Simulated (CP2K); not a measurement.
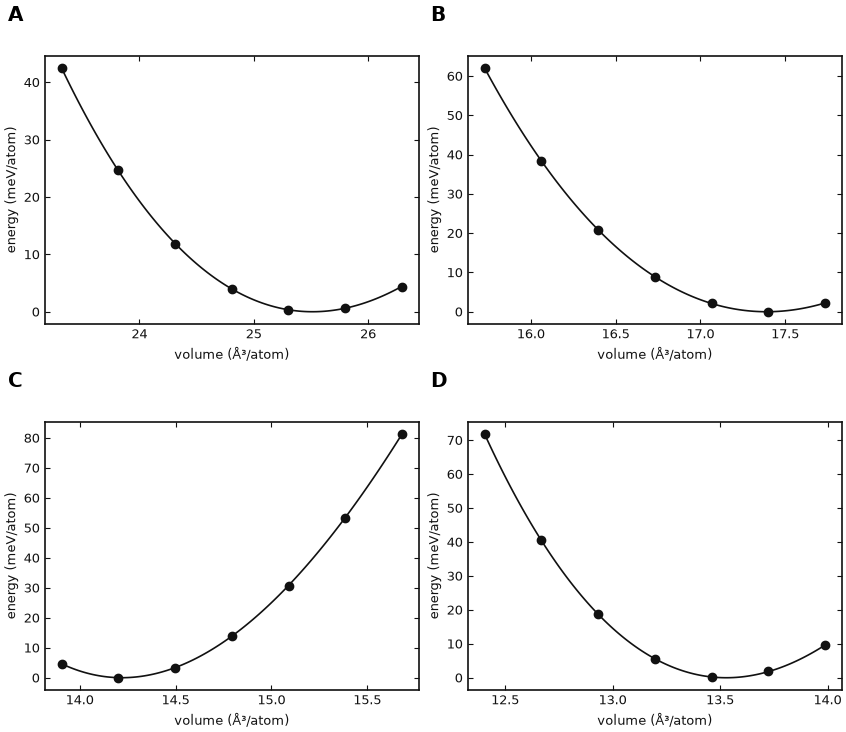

Each panel shows the energy against volume for one of these solids: AlRh, Pm-3m (No. 221); CdS, F-43m (No. 216); HfN, F-43m (No. 216); Ti, Fm-3m (No. 225).

Calculation (CP2K 2026.2): DFT in Gaussian orbitals with a plane-wave density, no spin polarisation; energies at scaled volumes of the given cell, shape and fractions fixed, counted from the fit's minimum, third-order Birch-Murnaghan fit. Level: r2SCAN.

Which panel belongs to which solid?

Answer. A is CdS (energy from 0.37 meV/atom to 42.45 meV/atom, V0 25.51 Å³/atom, B0 62.2 GPa); B is Ti (energy from 0.00 meV/atom to 62.01 meV/atom, V0 17.39 Å³/atom, B0 108 GPa); C is HfN (energy from 0.00 meV/atom to 81.29 meV/atom, V0 14.22 Å³/atom, B0 206 GPa); D is AlRh (energy from 0.26 meV/atom to 71.71 meV/atom, V0 13.53 Å³/atom, B0 210 GPa).

Time and hardware: 4 timed runs behind this (r2SCAN equation of state) needed 12 to 21 min of wall time each, on one thread of various AMD EPYC, Arm Neoverse and Intel Xeon processors. The hosts were shared with other jobs, which can slow a run.
